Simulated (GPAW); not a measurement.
# Li2O (Fm-3m) in GPAW: notebook

The runs below take Li2O through single point, with RPBE.

All numbers are computed with GPAW 26.7.0; they aren't measurements. Logs are shortened: lines on timing, memory, paths and dates and some standing lists are left out, and cuts for length are marked. The log counts tension as positive stress, the text compression.

## 1. The structure

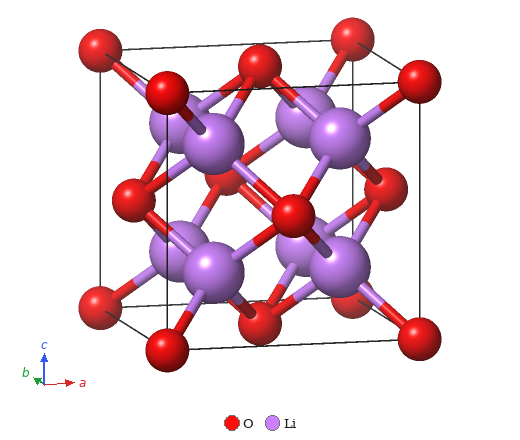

The structure, seen slightly off an axis (oxygen red, lithium purple).

The cell comes from a database or a generator and needn't be the stable form of this composition.

## 2. Single point, RPBE

Input file run.py:

```python
from ase.dft.bandgap import bandgap
from ase.io import read, write
from ase.units import GPa
from gpaw import GPAW, PW

atoms = read('Li2O.xyz')

calc = GPAW(mode=PW(800),
            xc='RPBE',
            kpts={'size': (10, 10, 10), 'gamma': True},
            occupations={'name': 'methfessel-paxton', 'order': 0, 'width': 0.02},
            nbands=12,
            convergence={'density': 1e-05, 'energy': 1e-05},
            maxiter=150,
            txt='gpaw.txt')
atoms.calc = calc
energy = atoms.get_potential_energy()
forces = atoms.get_forces()
stress = atoms.get_stress()
calc.write('gs.gpw')
write('result.traj', atoms)
print(f'Energy: {energy:.6f} eV')
print('Forces (eV/A):')
print(forces.round(4))
print('Stress (GPa):', (stress / GPa).round(3))
print('Fermi level:', round(calc.get_fermi_level(), 4), 'eV')
print(f'Gap: {bandgap(calc)[0]:.4f} eV, direct: {bandgap(calc, direct=True)[0]:.4f} eV')
```

Input file Li2O.xyz:

```xyz
3
Lattice="0.0000000000 2.3268543819 2.3268543819 2.3268543819 0.0000000000 2.3268543819 2.3268543819 2.3268543819 0.0000000000" Properties=species:S:1:pos:R:3 pbc="T T T"
O      0.0000000000      0.0000000000      0.0000000000
Li     1.1634271910      1.1634271910      1.1634271910
Li     3.4902815728      3.4902815728      3.4902815728
```

Potentials or basis: the program's PAW data sets (release 1.2.1) made for this functional, pw.

Launch:

```sh
$ OMP_NUM_THREADS=1 python run.py
```

gpaw.txt:

```text
__  _  _
 | _ |_)|_||  |
 |__||  | ||/\| - 26.7.0

Input parameters:
  mode=PW(ecut=800.0),
  convergence={'density': 1e-05, 'energy': 1e-05},
  kpts=MonkhorstPack(size=(10, 10, 10), gamma=True),
  maxiter=150,
  nbands=12,
  occupations=Occupations(name='methfessel-paxton', order=0, width=0.02),
  xc=XC(name='RPBE')

Diagonalizing LCAO Hamiltonian
Converting LCAO to pw mode

                  Li

           Li

       O

Atoms  # Å, Bohr magnetons
|   | symbol |        x |        y |        z |    initial magnetic moments |
|---|--------|----------|----------|----------|-----------------------------|
| 0 |      O | 0.000000 | 0.000000 | 0.000000 | ( 0.0000,  0.0000,  0.0000) |
| 1 |     Li | 1.163427 | 1.163427 | 1.163427 | ( 0.0000,  0.0000,  0.0000) |
| 2 |     Li | 3.490282 | 3.490282 | 3.490282 | ( 0.0000,  0.0000,  0.0000) |

Unit cell  # Å
| periodic |        x |        y |        z |  lengths |    angles |
|----------|----------|----------|----------|----------|-----------|
|      yes | 0.000000 | 2.326854 | 2.326854 | 3.290669 | 60.000000 |
|      yes | 2.326854 | 0.000000 | 2.326854 | 3.290669 | 60.000000 |
|      yes | 2.326854 | 2.326854 | 0.000000 | 3.290669 | 60.000000 |

Number of symmetries: 48
Symmetry operations  # r_c * U_cc + t_c -> r_c
|    | kind |            matrix            |
|----|------|------------------------------|
|  0 |  σ   |  1, 0, 0,  1, 0,-1,  1,-1, 0 |
|  1 |  C2  |  1, 0, 0,  1,-1, 0,  1, 0,-1 |
|  2 |  E   |  1, 0, 0,  0, 1, 0,  0, 0, 1 |
|  3 |  σ   |  1, 0, 0,  0, 0, 1,  0, 1, 0 |
|  4 |  C4  |  1, 0,-1,  1, 0, 0,  1,-1, 0 |
|  5 |  S6  |  1, 0,-1,  1,-1, 0,  1, 0, 0 |
|  6 |  σ   |  1, 0,-1,  0, 1,-1,  0, 0,-1 |
|  7 |  C3  |  1, 0,-1,  0, 0,-1,  0, 1,-1 |
|  8 |  S6  |  1,-1, 0,  1, 0, 0,  1, 0,-1 |
|  9 |  C4  |  1,-1, 0,  1, 0,-1,  1, 0, 0 |
| 10 |  C3  |  1,-1, 0,  0,-1, 1,  0,-1, 0 |
| 11 |  σ   |  1,-1, 0,  0,-1, 0,  0,-1, 1 |
| 12 |  σ   |  0, 1, 0,  1, 0, 0,  0, 0, 1 |
| 13 |  C4  |  0, 1, 0,  0, 1,-1, -1, 1, 0 |
| 14 |  C3  |  0, 1, 0,  0, 0, 1,  1, 0, 0 |
| 15 |  S6  |  0, 1, 0, -1, 1, 0,  0, 1,-1 |
| 16 |  C2  |  0, 1,-1,  1, 0,-1,  0, 0,-1 |
| 17 |  σ   |  0, 1,-1,  0, 1, 0, -1, 1, 0 |
| 18 |  S4  |  0, 1,-1,  0, 0,-1,  1, 0,-1 |
| 19 |  C4  |  0, 1,-1, -1, 1, 0,  0, 1, 0 |
| 20 |  C3  |  0, 0, 1,  1, 0, 0,  0, 1, 0 |
| 21 |  σ   |  0, 0, 1,  0, 1, 0,  1, 0, 0 |
| 22 |  S6  |  0, 0, 1,  0,-1, 1, -1, 0, 1 |
| 23 |  C4  |  0, 0, 1, -1, 0, 1,  0,-1, 1 |
| 24 |  S4  |  0, 0,-1,  1, 0,-1,  0, 1,-1 |
| 25 |  C3  |  0, 0,-1,  0, 1,-1,  1, 0,-1 |
| 26 |  C2  |  0, 0,-1,  0,-1, 0, -1, 0, 0 |
| 27 |  S6  |  0, 0,-1, -1, 0, 0,  0,-1, 0 |
| 28 |  S4  |  0,-1, 1,  1,-1, 0,  0,-1, 0 |
| 29 |  C4  |  0,-1, 1,  0, 0, 1, -1, 0, 1 |
| 30 |  C2  |  0,-1, 1,  0,-1, 0,  1,-1, 0 |
| 31 |  σ   |  0,-1, 1, -1, 0, 1,  0, 0, 1 |
| 32 |  C3  |  0,-1, 0,  1,-1, 0,  0,-1, 1 |
| 33 |  S6  |  0,-1, 0,  0, 0,-1, -1, 0, 0 |
| 34 |  S4  |  0,-1, 0,  0,-1, 1,  1,-1, 0 |
| 35 |  C2  |  0,-1, 0, -1, 0, 0,  0, 0,-1 |
| 36 |  C2  | -1, 1, 0,  0, 1, 0,  0, 1,-1 |
| 37 |  S6  | -1, 1, 0,  0, 1,-1,  0, 1, 0 |
| 38 |  S4  | -1, 1, 0, -1, 0, 1, -1, 0, 0 |
| 39 |  C3  | -1, 1, 0, -1, 0, 0, -1, 0, 1 |
| 40 |  S6  | -1, 0, 1,  0, 0, 1,  0,-1, 1 |
| 41 |  C2  | -1, 0, 1,  0,-1, 1,  0, 0, 1 |
| 42 |  C3  | -1, 0, 1, -1, 1, 0, -1, 0, 0 |
| 43 |  S4  | -1, 0, 1, -1, 0, 0, -1, 1, 0 |
| 44 |  C2  | -1, 0, 0,  0, 0,-1,  0,-1, 0 |
| 45 |  i   | -1, 0, 0,  0,-1, 0,  0, 0,-1 |
| 46 |  σ   | -1, 0, 0, -1, 1, 0, -1, 0, 1 |
| 47 |  C2  | -1, 0, 0, -1, 0, 1, -1, 1, 0 |

BZ-sampling:
  Number of BZ points: 1000
  Number of IBZ points: 47

  Monkhorst-Pack size: [10, 10, 10]
  Monkhorst-Pack shift: [0.05, 0.05, 0.05]

K-points  # in reciprocal-cell coordinates
|     |                                coordinates |     weight |
|-----|--------------------------------------------|------------|
|   0 | (  0.00000000,   0.00000000,   0.00000000) | 0.00100000 |
|   1 | (  0.10000000,   0.10000000,   0.00000000) | 0.00600000 |
|   2 | (  0.10000000,   0.10000000,   0.10000000) | 0.00800000 |
|   3 | (  0.20000000,   0.10000000,   0.10000000) | 0.01200000 |
|   4 | (  0.20000000,   0.20000000,   0.00000000) | 0.00600000 |
|   5 | (  0.20000000,   0.20000000,   0.10000000) | 0.02400000 |
|   6 | (  0.20000000,   0.20000000,   0.20000000) | 0.00800000 |
|   7 | (  0.30000000,   0.20000000,   0.10000000) | 0.02400000 |
|   8 | (  0.30000000,   0.20000000,   0.20000000) | 0.02400000 |
|   9 | (  0.30000000,   0.30000000,   0.00000000) | 0.00600000 |
| ... |                                            |            |
|  46 | (  0.50000000,   0.50000000,   0.50000000) | 0.00400000 |

Plane wave coefficients: 1308
Cutoff: 800.0 eV

Spin-components: 1 (collinear spins)
Bands:           12
Projectors:      11
Spin-degeneracy: 2
Datatype:        complex128

Parallelization:
  kpt:    1
  domain: 1
  band:   1

Density:
  Valence electrons: 8.0
  Components: 1
  Grid points: [24 24 24]
  Charge: 0.0  # |e|

Potential:
  Grid points: [24 24 24]

species:
  O:
    name:    Oxygen
    Z:       8.0
    valence: 6
    core:    2
    charge:  0.0  # [|e|]
    compensation charges:
      type: gauss
      rc: 0.21  # [Å]
      lmax: 2
    cutoffs:
      filter: 1.17  # [Å]
      core: 0.83  # [Å]
    projectors
    | kind |    occ | energy [eV] | rcut [Å] |
    |------|--------|-------------|----------|
    |   2s |  2.000 |     -24.041 |    0.688 |
    |   2p |  4.000 |      -8.984 |    0.598 |
    |    s |        |       3.170 |    0.688 |
    |    p |        |      18.228 |    0.598 |
    |    d |        |       0.000 |    0.619 |

    Using partial waves for O as LCAO basis

  Li:
    name:    Lithium
    Z:       3.0
    valence: 1
    core:    2
    charge:  0.0  # [|e|]
    compensation charges:
      type: gauss
      rc: 0.33  # [Å]
      lmax: 2
    cutoffs:
      filter: 1.91  # [Å]
      core: 2.55  # [Å]
    projectors
    | kind |    occ | energy [eV] | rcut [Å] |
    |------|--------|-------------|----------|
    |   2s |  1.000 |      -2.901 |    1.058 |
    |   2p |  0.000 |      -1.114 |    1.058 |
    |    s |        |      24.311 |    1.058 |

    Using partial waves for Li as LCAO basis

Reference energy: -2450.278230  # eV

eigensolver:
  PPCG
  Converge bands: occupied
  niter=2

density mixing:
  MSR1-Mixer
  Pratt-step length: 0.05
  Maximum mixing coefficient: 0.75
  Old densities: 10
  SVD Regularization: 0.005
  Good broyden scale: 1.0
  Trust region scale: 1.0
  Backstep threshold: 4.0
  History deletion threshold: 6.0
  Fourier metric: weight=20.0, sigma=0.015

occupation numbers:
  Methfessel-Paxton:
    width: 0.0200  # eV
    order: 0

poisson solver:
  ecut: 6400.0  # eV

xc functional:
  name: RPBE with 2 nearest neighbor stencil

convergence criteria:
- Maximum integral of absolute [dens]ity change: 1e-05 electrons / valence electron
- Maximum [total energy] change in last 3 cyles: 1e-05 eV / valence electron
- Maximum integral of absolute [eigenst]ate change: 4e-08 eV^2 / valence electron
maximum number of iterations: 150

SCF iterations
|iter     | |      energy | eigst |  dens |
|---------|-|-------------|-------|-------|
|iter:   1| |  -14.586121 | -0.15 |       |
|iter:   2| |  -14.349155 | -2.58 | -0.75 |
|iter:   3| |  -13.693520 | -1.54 | -0.80 |
|iter:   4| |  -13.697975 | -3.00 | -1.23 |
|iter:   5| |  -13.712645 | -2.83 | -1.50 |
|iter:   6| |  -13.712864 | -5.32 | -2.56 |
|iter:   7| |  -13.712932 | -5.48 | -2.91 |
|iter:   8| |  -13.712933c| -7.85c| -4.01 |
|iter:   9| |  -13.712933c| -8.00c| -4.39 |
|iter:  10| |  -13.712933c| -9.07c| -5.65c|

Converged in 10 steps
Energy contributions relative to reference atoms: (reference = -2450.278230)

Energy contributions:
  Kinetic:          16.294272
  Coulomb:         -14.876868
  Zero:              0.252557
  External:          0.000000
  Xc:              -15.382894
  Entropy:           0.000000
  Spinorbit:         0.000000
  ----------------------------
  Free energy:     -13.712933
  Extrapolated:    -13.712933

dipole moment: (-13.061167, -13.061167, -13.061167)  # |e|*Ang

Fermi level: 2.910
Eigenvalues  # (at kpt = [0.000, 0.000, 0.000])
| band index |      eig [eV] | occ [0-2] |
|------------|---------------|-----------|
|          0 |       -14.103 |     2.000 |
|          1 |         1.414 |     2.000 |
|          2 |         1.414 |     2.000 |
|          3 |         1.414 |     2.000 |
|          4 |         6.602 |     0.000 |
|          5 |        13.472 |     0.000 |
|          6 |        13.472 |     0.000 |
|          7 |        13.472 |     0.000 |
|          8 |        20.462 |     0.000 |
|          9 |        20.462 |     0.000 |
|         10 |        20.462 |     0.000 |
|         11 |        28.755 |     0.000 |

Gap: 5.054 eV
Transition (v -> c):
  (s=0, k=0, n=3, [0.00, 0.00, 0.00]) -> (s=0, k=41, n=4, [0.50, 0.50, 0.00])
Direct/indirect transitions are different
Direct gap: 5.188 eV
Transition at: (s=0, k=0, n=3, [0.00, 0.00, 0.00])

Forces  # eV/Ang
|       x |       y |       z |
|---------|---------|---------|
| 0.00000 | 0.00000 | 0.00000 |  # O    0
| 0.00000 | 0.00000 | 0.00000 |  # Li   1
| 0.00000 | 0.00000 | 0.00000 |  # Li   2

Stress tensor  # eV/Ang^3
|         x |         y |         z |
|-----------|-----------|-----------|
| -0.028521 | -0.000000 | -0.000000 |
| -0.000000 | -0.028521 | -0.000000 |
| -0.000000 | -0.000000 | -0.028521 |

# Writing to gs.gpw (mode='')
```

Run time: 15 s. Hardware: 1 thread of Arm Neoverse V2, shared host; peak memory 0.16 GiB.

Results:

- Free energy: -13.7129 eV
- Pressure: 4.6 GPa
- Band gap on the k mesh: 5.05 eV, indirect (least direct gap 5.19 eV)

Levels at points of the mesh, in eV from the valence-band top:
| k point | band 2 | band 3 | band 4 | band 5 | band 6 | band 7 |
| --- | --- | --- | --- | --- | --- | --- |
| (0.00, 0.00, 0.00) | 0.00 | 0.00 | 0.00 | 5.19 | 12.06 | 12.06 |
| (0.50, 0.50, 0.00) | -1.57 | -1.33 | -1.33 | 5.05 | 13.55 | 13.55 |
| (0.50, 0.50, 0.50) | -2.69 | -0.43 | -0.43 | 9.16 | 9.75 | 12.16 |

 Expect the measured gap to be larger: semilocal functionals such as RPBE lack the derivative discontinuity.

## 3. Single point, RPBE

Edit run.py of step 2 so:

```diff
@@ -5,3 +5,3 @@
 
-atoms = read('Li2O.xyz')
+atoms = read('POSCAR')
 
@@ -10,3 +10,3 @@
             kpts={'size': (10, 10, 10), 'gamma': True},
-            occupations={'name': 'methfessel-paxton', 'order': 0, 'width': 0.02},
+            occupations={'name': 'methfessel-paxton', 'order': 0, 'width': 0.1},
             nbands=12,
```

Input file POSCAR:

```
Li2O
1.0
    0.0000000000      2.3268543819      2.3268543819
    2.3268543819      0.0000000000      2.3268543819
    2.3268543819      2.3268543819      0.0000000000
O Li
1 2
Direct
    0.0000000000      0.0000000000      0.0000000000
    0.2500000000      0.2500000000      0.2500000000
    0.7500000000      0.7500000000      0.7500000000
```

Potentials or basis: the program's PAW data sets (release 1.2.1) made for this functional, pw.

Launch:

```sh
$ OMP_NUM_THREADS=1 python run.py
```

It took 15 s on 1 thread of Arm Neoverse V2, shared host; peak memory 0.16 GiB.

The run converged. Its results:

- Free energy: -13.7129 eV
- Pressure: 4.6 GPa
- Band gap on the k mesh: 5.05 eV, indirect (least direct gap 5.19 eV)

Levels at points of the mesh, in eV from the valence-band top:
```tsv
k point	band 2	band 3	band 4	band 5	band 6	band 7
(0.00, 0.00, 0.00)	0.00	0.00	0.00	5.19	12.06	12.06
(0.50, 0.50, 0.00)	-1.57	-1.33	-1.33	5.05	13.55	13.55
(0.50, 0.50, 0.50)	-2.69	-0.43	-0.43	9.16	9.75	12.16
```

 A k mesh can miss the band edges.
